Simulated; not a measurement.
## Ti$_{3}$Hg (Pm-3m): the states at the Fermi level

Input file:

```yaml
crystal:
  lattice:
    - [4.1654, 0.0, 0.0]
    - [0.0, 4.1654, 0.0]
    - [0.0, 0.0, 4.1654]
  atoms:
    - { symbol: Ti, position: [0.0, 0.5, 0.5] }
    - { symbol: Ti, position: [0.5, 0.0, 0.5] }
    - { symbol: Ti, position: [0.5, 0.5, 0.0] }
    - { symbol: Hg, position: [0.0, 0.0, 0.0] }
basis:
  ecutwfc: 420
kpoints:
  mp_grid: { grid: [10, 10, 10] }
hamiltonian:
  xc: pbe
scf:
  occupations: { method: gaussian, width: 0.05 }
output:
  forces: true
  eigenvalues: true
  eigenstates:
    nscf_kmesh: { grid: [28, 28, 28] }
    top_band: c6
    de_dk: true
    localisation: true
  stress: true
checkpoint:
  write: ck
  compress: false
  write_wavefunctions: false
  write_every: 100000
```

Command:

```sh
dft run input.yaml --threads 1 --pin off --max-ram 3072MiB --backend cpu --events-out ev --progress --plain --runs-dir out
```

The calculation used DFT PBE, scalar-relativistic, plane waves, PAW; levels and slopes on a dense k mesh at the converged density. No spin polarisation. Mesh 28×28×28, interpolated with the band slopes. Cell and positions as given, without relaxation.

## 1. The sheets

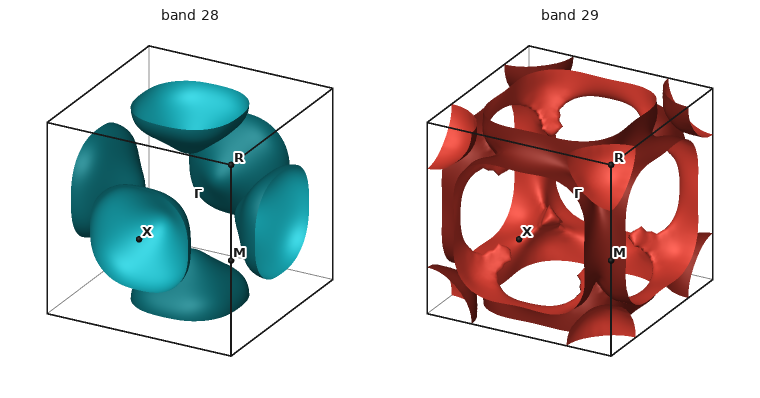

The figure shows the computed Fermi surface of this crystal. Each panel holds one band. The brighter face of a sheet looks towards empty states.

**Summarise the topology of this Fermi surface.**

Two bands cross the Fermi level; this is a three-dimensional metal.

Band 28: three hole pockets centred at X (each 6.1 % of the zone).
Band 29: one hole pocket centred at R (6.1 % of the zone) and an open electron network that joins neighbouring zones in all directions (18 % of the zone).
A pocket cut by a face of the zone is counted once with the part on the opposite face.
The shape of the surface of band 29 changes its kind within 0.04 eV of this level, so small parts may appear, vanish, join or separate.

**How large are the density of states and the plasma frequency?**

The density of states at the Fermi level is 4.7 states/eV per primitive cell. The intraband plasma frequency is 3.2 eV in all directions.

## 2. Speeds

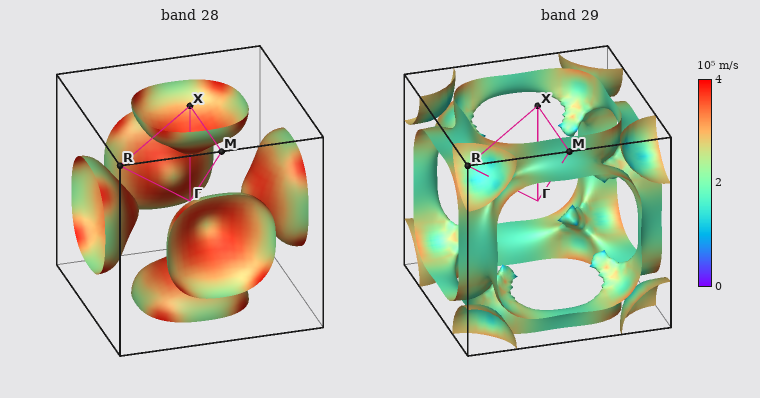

Fermi surface of this crystal, coloured by the Fermi speed.

**How fast are the electrons on each sheet?**

Band 28: 2.2 to 3.7 × 10⁵ m/s over most of the sheet, 3.0 × 10⁵ m/s on average over states. Band 29: 1.6 to 2.9 × 10⁵ m/s over most of the sheet, 2.2 × 10⁵ m/s on average over states.

**Which of these bands adds most to the density of states at the Fermi level?**

Band 29, with 3.0 of 4.7 states/eV per cell.

## 3. Cuts and bands

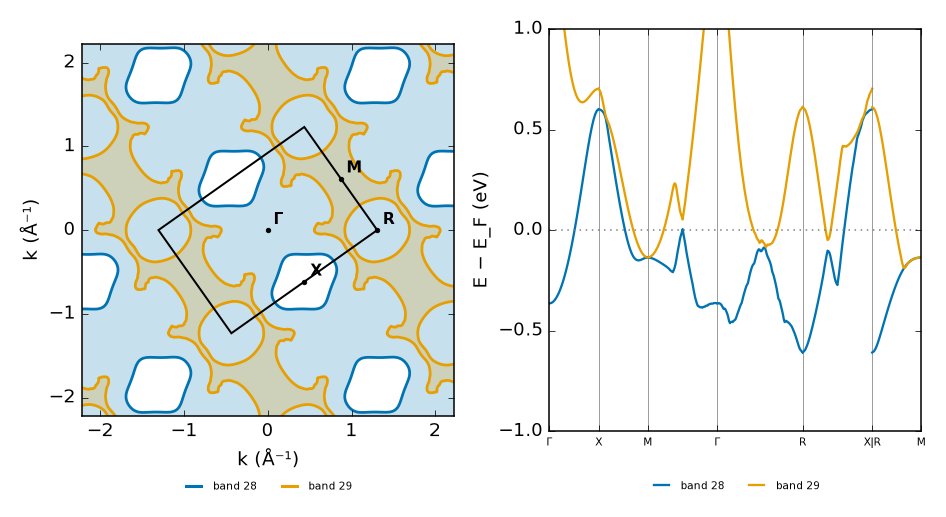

This crystal: cut through the Fermi surface in the plane through Γ, R and M, filled states shaded, and the bands that cross the Fermi level.

**Give each band's level at the labelled points, in eV from the Fermi level.**

| band | Γ | R | M | X |
| --- | --- | --- | --- | --- |
| band 28 | −0.36 | −0.61 | −0.14 | +0.60 |
| band 29 | above | +0.61 | −0.14 | +0.70 |

Negative values are filled states; "above" and "below" lie outside the plotted window.

## 4. Weight on the atoms

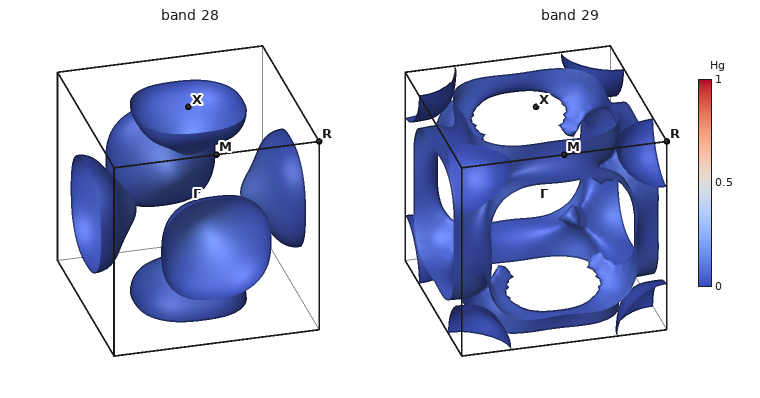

Fermi surface of this crystal, coloured by the weight of the states on Hg (Voronoi cells).

**How much Hg character do the sheets have, and what else?**

Band 28: Ti (93 %); Hg holds 7 %. Band 29: Ti (94 %); Hg holds 6 %.

Spin-orbit coupling is left out; with Hg it can split, shift or remove sheets. A magnetic state wasn't tried and may lie lower. Necks and pockets thinner than about two mesh steps aren't resolved, so separate pockets may in truth be joined.

The run (self-consistency and the dense mesh) took 52 s on 1 thread of Intel(R) Xeon(R) Platinum 8375C CPU @ 2.90GHz (Ice Lake), on a shared host, peak memory 0.99 GiB.
